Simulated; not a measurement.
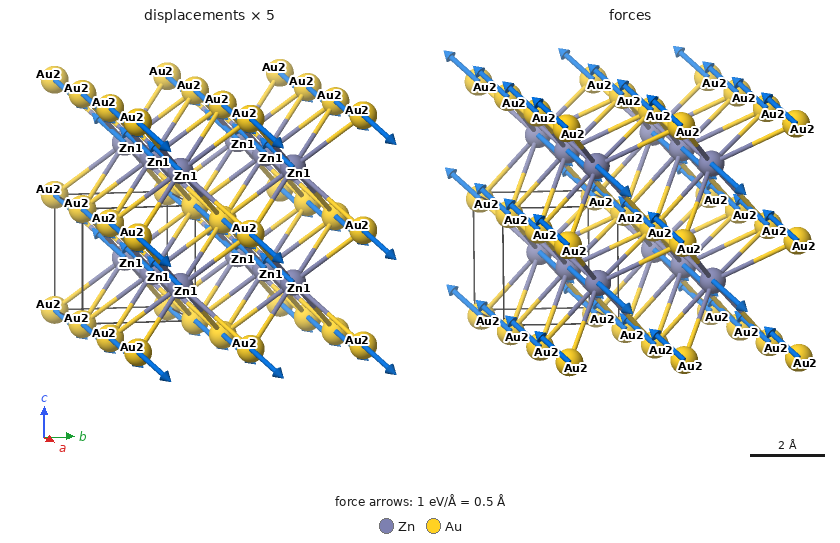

Left: solid ZnAu (set up in Pm-3m) in its unrelaxed database cell, with blue arrows for the displacements applied to it (without the part that the change of the cell carries along). Right: the displaced structure with the computed forces. Besides, the cell is strained by +3.6 % along [1 1 −1] and +0.6 % across it (volume +4.9 %). A ball-and-stick model of the cell of the calculation, repeated 3 × 2 × 2 with one cell outlined, seen slightly off an axis.

All numbers below come from DFT PBE, scalar-relativistic, plane waves, PAW. Set-up: plane-wave cutoff 420 eV; occupations gaussian; smearing width 0.1 eV; no spin polarisation. The k-mesh is chosen for each cell (14×14×14, 12×12×12).

### Where do the forces point?

Atoms are displaced by 0.26 Å relative to the cell: Au2 0.26 Å along [1 1 −1], Zn1 0.26 Å along [−1 −1 1]. No relaxation follows. Near-neighbour distances before and after: Au–Zn 2.725 → 2.306 to 3.342 Å. The space group (tolerance 0.01 Å) goes from Pm-3m (No. 221) to R3m (No. 160). Energy change: +231 meV per atom. (The two runs use different k-meshes.) Pressure: 4.8 GPa before, 10.9 GPa after. The principal stresses (compression positive) are 25.4 GPa along [1 1 −1] and 3.7 GPa across it. The largest forces, 2.7 eV/Å, act on Zn1 and Au2; on Zn1 it points along [1 1 −1]. The forces point straight back along the displacements (cosine −1.00). It is metallic before and after.

Time and hardware: of two timed runs behind this (PBE single point; inputs of 2 atoms), the shorter needed 5.1 s of wall time and the longer 15 s, on one thread of Arm Neoverse V1 (where recorded). Launch command of the longer: `dft run input.yaml --threads 1 --pin off --max-ram 1331MiB --backend cpu --events-out ev --progress --plain --runs-dir out`. Some hosts were shared, so the times are rough. The program was a development build.
